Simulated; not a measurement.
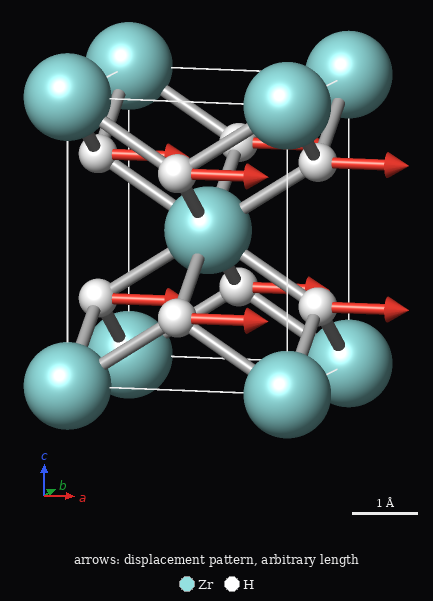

The lowest optical mode of a crystal of ZrH$_{2}$, space group I4/mmm (No. 139), at the zone centre. The red arrows are the displacements of the atoms (eigenvector over the root of the mass), of arbitrary overall length and sign. Style: ball-and-stick. Shown: the conventional cell (2 times the calculation's cell), slightly off an axis. Lengths and directions refer to the drawn axes.

All numbers below come from DFT PBE, scalar-relativistic, plane waves, PAW.

Input
```yaml
crystal:
  lattice:
    - [-1.7561322911, 1.7561322911, 2.2451117586]
    - [1.7561322911, -1.7561322911, 2.2451117586]
    - [1.7561322911, 1.7561322911, -2.2451117586]
  atoms:
    - { symbol: Zr, position: [0.0, 0.0, 0.0] }
    - { symbol: H, position: [0.75, 0.25, 0.5] }
    - { symbol: H, position: [0.25, 0.75, 0.5] }
basis:
  ecutwfc: 420
kpoints:
  mp_grid: { grid: [20, 20, 20] }
hamiltonian:
  xc: pbe
scf:
  occupations: { method: fermi_dirac, width: 0.15 }
output:
  eigenvalues: true
phonons:
  method: dfpt
  eigenvectors: true
```

Launched with:
```bash
dft run input.yaml --threads 1 --pin off --max-ram 2560MiB --backend cpu --events-out ev --progress --plain --runs-dir out
```

The frequencies depend somewhat on the k-mesh and the smearing.

Q: Is this crystal at a minimum with respect to the drawn distortion?

A: Yes: this softest mode has a real frequency, and so have all others here. That speaks for this wave vector alone: the rest of the zone isn't judged here. This is the E_u mode (doubly degenerate; one member of the set is drawn) at 30.6 THz, the lowest optical level, infrared-active by symmetry. The Zr atoms hardly move; the H sublattice moves as a whole against them, along a; it stretches short H–Zr bonds (2.08 Å); the kinetic energy is shared as H 98 %, Zr 2 %. In this calculation the crystal has no gap, so free carriers would screen its infrared response.

A run of the PBE phonon calculation behind this took 1.9 min of wall time on one thread of Intel Xeon Platinum 8259CL (Skylake/Cascade Lake), with a peak memory of 1.1 GiB. The host was shared, and the program was a development build.
